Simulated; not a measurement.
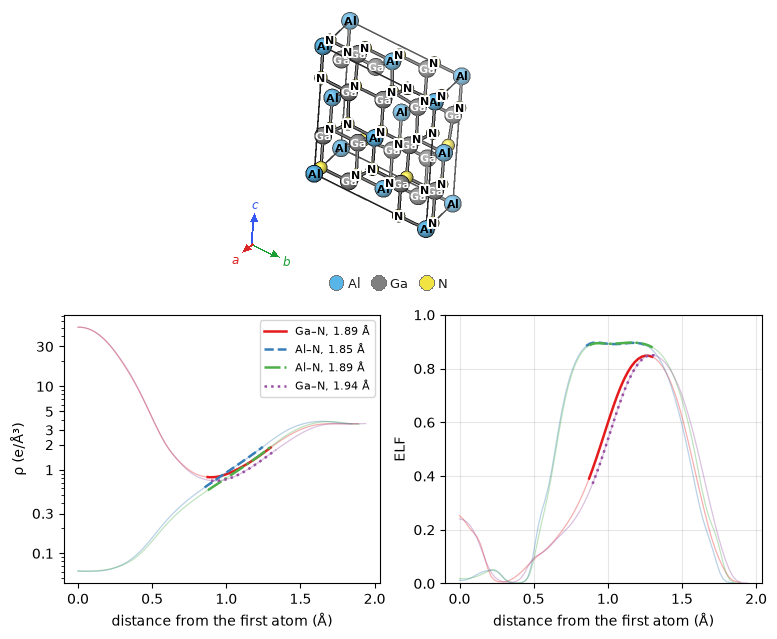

Figure 1: Al4Ga11N16 (cell charge −1, with a compensating background) (cell with a defect). Valence charge density (pseudo) and electron localisation function along straight lines between neighbouring atoms. Thin, pale parts lie inside the atomic spheres. The structure is drawn too.

Spin-polarised.

These are results of DFT PBEsol, scalar-relativistic, plane waves, PAW, not measurements.

In a PAW calculation such maps are meaningful between the atoms, not at the nuclei.

```xyz
31
Lattice="-4.4676 4.4676 4.4676 4.4676 -4.4676 4.4676 4.4676 4.4676 -4.4676" Properties=species:S:1:pos:R:3 pbc="T T T"
Al    4.4655    0.0021    0.0106
Al    0.0021    4.4655    0.0106
Al    4.4655    4.4655   -0.0106
Al    0.0021    0.0021    8.9247
Ga    2.2338    2.2338    4.4676
Ga   -2.2338    2.2338    4.4676
Ga    2.2338   -2.2338    4.4676
Ga    2.2410    0.0164    2.2139
Ga   -2.2410    4.4839    2.2538
Ga    2.2266    4.4513    2.2138
Ga    2.2411    4.4513   -2.2139
Ga    4.4513    2.2266    2.2138
Ga    4.4513    2.2411   -2.2139
Ga    4.4839   -2.2410    2.2538
Ga    0.0164    2.2410    2.2139
N     3.4701    3.4701    1.1841
N     3.3681    3.3681    5.5584
N    -1.0959    3.3643    5.5601
N     3.3643   -1.0959    5.5601
N     3.3681    1.0995    3.3769
N    -0.9975    5.4651    3.2836
N     7.8320    1.0959   -1.0925
N    -1.0959    1.1033    3.3752
N     1.0995    3.3681    3.3769
N     5.4651   -0.9975    3.2836
N     1.1033   -1.0959    3.3752
N     1.0959    7.8320   -1.0925
N     0.9975    0.9975    1.1841
N     1.0995    1.0995    5.5584
N     1.0959    5.5709    1.0925
N     5.5709    1.0959    1.0925
```

### Compare the contacts.

Ga–N (1.89 Å): ρ at the midpoint is about 0.83 e/Å³; the ELF peaks at about 0.85 in the valence shell of N, 0.6 Å from its nucleus, and is about 0.50 at the midpoint.
Al–N (1.85 Å): ρ at the midpoint is about 0.75 e/Å³; the ELF peaks at about 0.90 between the atoms.
Al–N (1.89 Å): ρ at the midpoint is about 0.69 e/Å³; the ELF peaks at about 0.90 between the atoms.
Ga–N (1.94 Å): the density is about 0.75 e/Å³ at the midpoint; the ELF peaks at about 0.85 in the valence shell of N, 0.7 Å from its nucleus, and is about 0.50 at the midpoint.

The PBEsol relaxation behind this (31 atoms in its input) took 51 s of wall time on 4 threads of Intel Xeon Platinum 8259CL (Skylake/Cascade Lake), with a peak memory of 1.4 GiB. The command was `dft run input.yaml --threads 4 --pin off --max-ram 10240MiB --backend cpu --events-out ev --progress --plain --runs-dir out`. The host was shared, so the time is rough. The program was a development build.
